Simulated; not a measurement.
# CuW$_{4}$O$_{12}$ (cell with a defect): what the fields show

```cif
data_structure
_symmetry_space_group_name_H-M 'P 1'
_symmetry_Int_Tables_number 1
_cell_length_a 6.6271
_cell_length_b 6.6271
_cell_length_c 6.6271
_cell_angle_alpha 109.471
_cell_angle_beta 109.471
_cell_angle_gamma 109.471
_cell_volume 224.05
loop_
_atom_site_label
_atom_site_type_symbol
_atom_site_fract_x
_atom_site_fract_y
_atom_site_fract_z
_atom_site_occupancy
W1 W 0.98776 0.49148 0.47050 1
W2 W 0.51920 0.01708 0.52754 1
W3 W 0.47948 0.50879 0.99609 1
W4 W 0.01095 0.98319 0.00193 1
O1 O 0.21370 0.75211 0.46531 1
O2 O 0.78503 0.24819 0.53272 1
O3 O 0.78504 0.75210 0.03664 1
O4 O 0.21370 0.24819 0.96138 1
O5 O 0.29502 0.49542 0.69830 1
O6 O 0.70371 0.90377 0.69863 1
O7 O 0.70338 0.50487 0.29939 1
O8 O 0.29535 0.09651 0.29972 1
O9 O 0.04434 0.75223 0.78997 1
O10 O 0.53824 0.24807 0.79192 1
O11 O 0.46048 0.75416 0.20805 1
O12 O 0.95440 0.24613 0.20612 1
Cu1 Cu 0.49936 0.50017 0.49901 1
```

The SCF solution may not be the lowest one; the program warned that a starting moment wasn't kept; spin-polarised, but the moments vanished.

Level of theory: DFT PBE, scalar-relativistic, plane waves, PAW.

The density is the valence pseudo-density of a PAW calculation; it isn't the true density close to the nuclei.

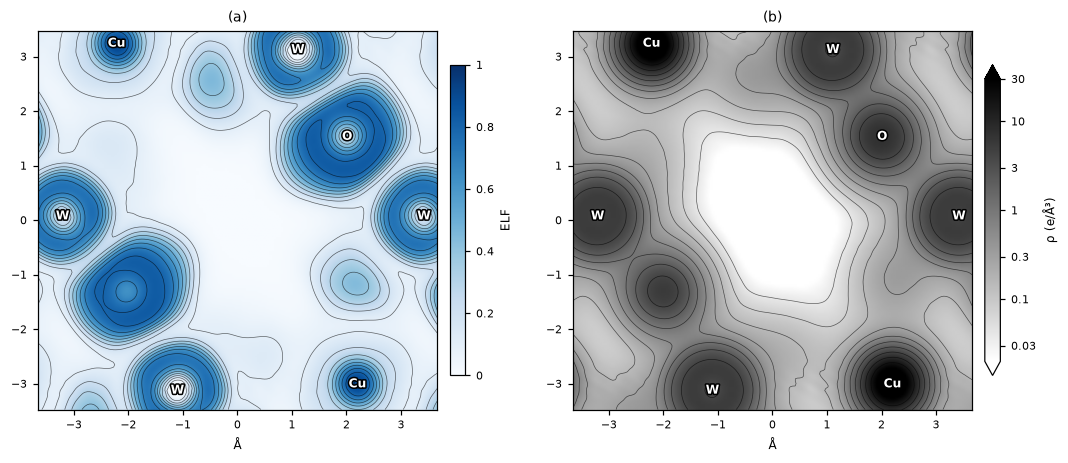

Figure 1. (a) ELF; (b) valence pseudo-density on the (011̄) plane of the calculation cell.

Question: Interpret the plot.

Answer:
- The section cuts through W, O and Cu sites.
- Atoms just off the plane (O, 0.3 Å away) can leave unmarked features too.
- W–O (1.83 Å): ρ is about 1.3 e/Å³ halfway; the ELF peaks at about 0.80 in the valence shell of O, 0.6 Å from its nucleus, and drops to about 0.25 between the two atoms.
- W–O (2.05 Å): the density is about 0.75 e/Å³ at the midpoint; the ELF peaks at about 0.85 in the valence shell of O, 0.6 Å from its nucleus, and drops to about 0.20 between the two atoms.
- Between the atoms the lowest density in this plane is 0.002 e/Å³.
- The features right at W and Cu lie inside the PAW spheres, where the map follows smoothed inner orbitals and isn't to be read closely.

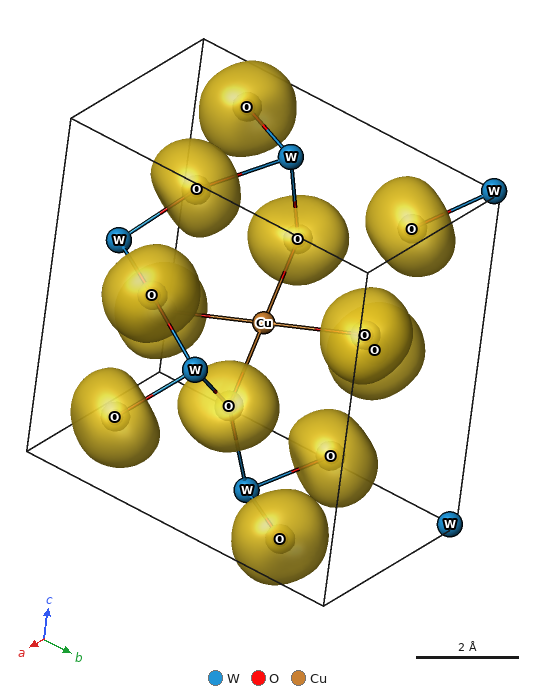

Figure 2. Isosurface of the ELF at 0.6 (yellow), seen slightly off an axis. Core shells and regions of very low density are left out. Sticks mark near contacts.

Question: Identify the bonds, lone pairs and shells in this picture.

Answer: The ELF exceeds this value in twelve regions wrapped around O (the valence shell of each), counted in one cell of 17 atoms. Regions shared between cells count once. Profiles from the grid: Cu–O (2.18 Å): the ELF peaks at about 0.80 in the valence shell of O, 0.6 Å from its nucleus, and is about 0.15 at the midpoint (no shared electron pair shows on this line).

A run of the PBE relaxation behind this (17 atoms in its input) took 8.7 min (wall time) on 4 threads of Intel Xeon Platinum 8259CL (Skylake/Cascade Lake), with a peak memory of 1.2 GiB. Command: `dft run input.yaml --threads 4 --pin off --max-ram 8192MiB --backend cpu --events-out ev --progress --plain --runs-dir out`. The host was shared, and the program was a development build.
